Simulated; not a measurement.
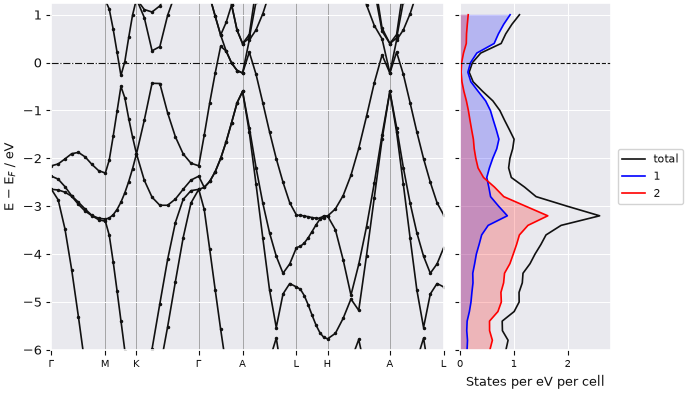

Band structure and density of states. Energies are counted from the Fermi level. The path runs straight from each named point to the next. The partial curves are projected on Löwdin-orthogonalised atomic shells.

The material is TiB₂, space group P6/mmm, 3 atoms in the cell; a = 3.03 Å, b = 3.03 Å, c = 3.23 Å, α = 90.00°, β = 90.00°, γ = 120.00°.

Method: DFT, PBE, PAW with the program's default frozen-core files, scalar-relativistic, no spin polarisation, 14×14×11 k mesh, 420 eV cutoff, Fermi-Dirac smearing of 0.03 eV.

### Assign each number in the legend. The candidates: B 2p, Ti 3d.

1 is Ti 3d; 2 is B 2p.

### Is there a gap at the Fermi level?

A metal: 2 bands cross the Fermi level along this path.

Run time: the run behind this (3 atoms in its input) took 34 s on one thread (processor not recorded). The program was a development build.
